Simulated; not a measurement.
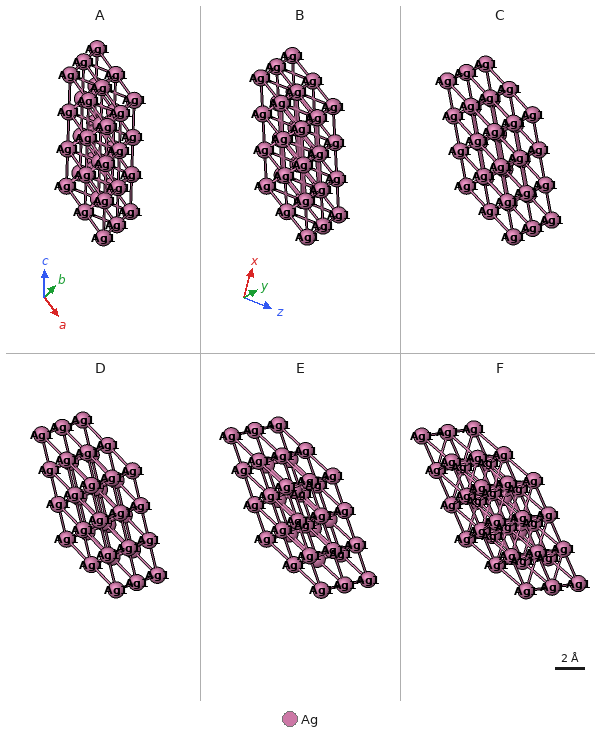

A scan of solid Ag (Im-3m) along one coordinate. x, y and z are the Cartesian axes of the input. The picture is a ball-and-stick view of the cell of the calculation, repeated 2 × 2 × 3 with one cell outlined, seen slightly off an axis.

Theory: DFT r2SCAN, scalar-relativistic, plane waves, PAW. Set-up: plane-wave cutoff 500 eV; k-point mesh 22 × 22 × 22; occupations gaussian; smearing width 0.15 eV; no spin polarisation. Energies (free energies at the smearing named) are counted from the cell as listed in its source, which wasn't relaxed.

### Which coordinate changes from frame to frame?

The ratio of the cell's length along z to its lengths across, counted as 1 for the reference, is changed at fixed volume (a tetragonal or Bain path), with the atoms kept at their fractional coordinates. In the frames the relative ratio is 0.65 (A), 0.78 (B), 1.00 (C), 1.10 (D), 1.30 (E), 1.50 (F). Their energies are 297 meV/atom, 20 meV/atom, 0 meV/atom, −4 meV/atom, −25 meV/atom, −27 meV/atom.

Cost: 13 of the runs behind this (r2SCAN single point) needed 22 to 64 s of wall time each (median 44 s), on one thread of Intel Xeon at 2.5 GHz (Skylake/Cascade Lake). The hosts were shared, so the times are rough. The program was a development build.
